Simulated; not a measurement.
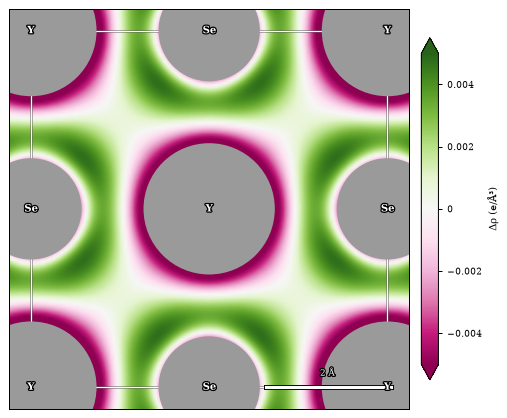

YSe: difference of two self-consistent densities at the same geometry, ρ(HSE06) − ρ(PBE), on the (001) plane of the conventional cell. Grey discs cover the cores, where the PAW densities can't be compared. Cores are masked to 1.0 Å (Y) and 0.8 Å (Se).

Space group Fm-3m.

Both runs: unnamed code, scalar-relativistic, plane waves and PAW, same cutoff, k-points and PAW files (made with PBE).

```yaml
crystal:
  lattice:
    - [5.70300, 0.00000, 0.00000]
    - [0.00000, 5.70300, 0.00000]
    - [0.00000, 0.00000, 5.70300]
  atoms:
    - { symbol: Y, position: [0.50000, 0.00000, 0.00000] }
    - { symbol: Y, position: [0.00000, 0.50000, 0.00000] }
    - { symbol: Y, position: [0.00000, 0.00000, 0.50000] }
    - { symbol: Y, position: [0.50000, 0.50000, 0.50000] }
    - { symbol: Se, position: [0.00000, 0.00000, 0.00000] }
    - { symbol: Se, position: [0.50000, 0.50000, 0.00000] }
    - { symbol: Se, position: [0.50000, 0.00000, 0.50000] }
    - { symbol: Se, position: [0.00000, 0.50000, 0.50000] }
```

**What differs between the two levels of theory?**

Against PBE, and outside the masked cores, the largest gain, 0.005 e/Å³, lies 1.2 Å from a selenium nucleus, and the largest loss lies at the edge of the masked core of Y. Bader charges are Y +1.59 and Se −1.59 e with PBE and Y +1.68 and Se −1.68 e with HSE06. At this volume the pressure is 3 GPa with PBE and roughly 2 GPa with HSE06.

Of two timed runs behind this (inputs of 2 atoms), the shorter took 20 s of wall time and the longer 3.9 min, on one thread of Arm Neoverse N1. Launch command: `dft run input.yaml --threads 1 --pin off --max-ram 2560MiB --backend cpu --events-out ev --progress --plain --runs-dir out`. The hosts were shared with other jobs. The program was a development build.
